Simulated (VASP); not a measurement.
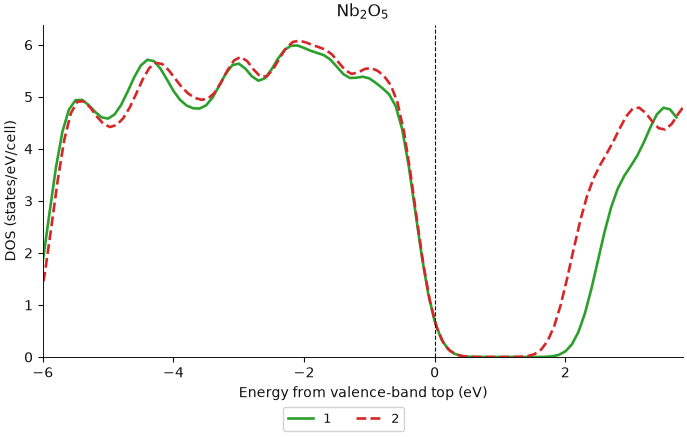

Total densities of states of Nb$_{2}$O$_{5}$, space group C2, 7 atoms in the primitive cell (a = 4.06 Å, b = 4.06 Å, c = 5.85 Å, α = 111.41°, β = 111.41°, γ = 80.70°), by two methods on the same cell. The DOS curves are built from the levels of the k mesh with Gaussians 0.55 eV wide, which also blur the band edges; ripples of that width can come from the mesh. Each is counted from its own valence-band top.

> Which curve is which? The methods: PBE, LAK.

1 is LAK; 2 is PBE. LAK gives a gap of 2.28 eV and PBE gives a gap of 1.92 eV.

Settings. LAK: VASP PAW PBE potentials, release 64 (Nb_sv, O), no spin polarisation, no spin-orbit coupling, 7×7×5 k mesh, 520 eV cutoff, Fermi-Dirac smearing of 0.05 eV (VASP 6.6.1). PBE: VASP PAW PBE potentials, release 64 (Nb_sv, O), no spin polarisation, no spin-orbit coupling, 7×7×5 k mesh, 520 eV cutoff, Fermi-Dirac smearing of 0.05 eV (VASP 6.6.1).

Gaps are the smallest over all k points computed. The cell is at −6 GPa in PBE and −6 GPa in LAK. The cell comes from a database of computed structures, and whether it is the stable form of this composition wasn't checked. An odd mesh through Γ misses points on the zone boundary, where band edges often lie. LDA, GGA and most meta-GGA functionals understate gaps. LAK: the PAW data sets were made with another functional.

Wall time of the runs with 7 atoms in the input: PBE single point, 3.4 min on one MPI rank of Intel Xeon Platinum 8559C (Emerald Rapids); LAK band structure, 23 min on one MPI rank of Intel Xeon Platinum 8488C (Sapphire Rapids). Launch command: `mpirun -np 1 vasp_std > vasp.out`. The times give a sense of scale, and aren't a controlled comparison. The hosts were shared, so the times are rough.
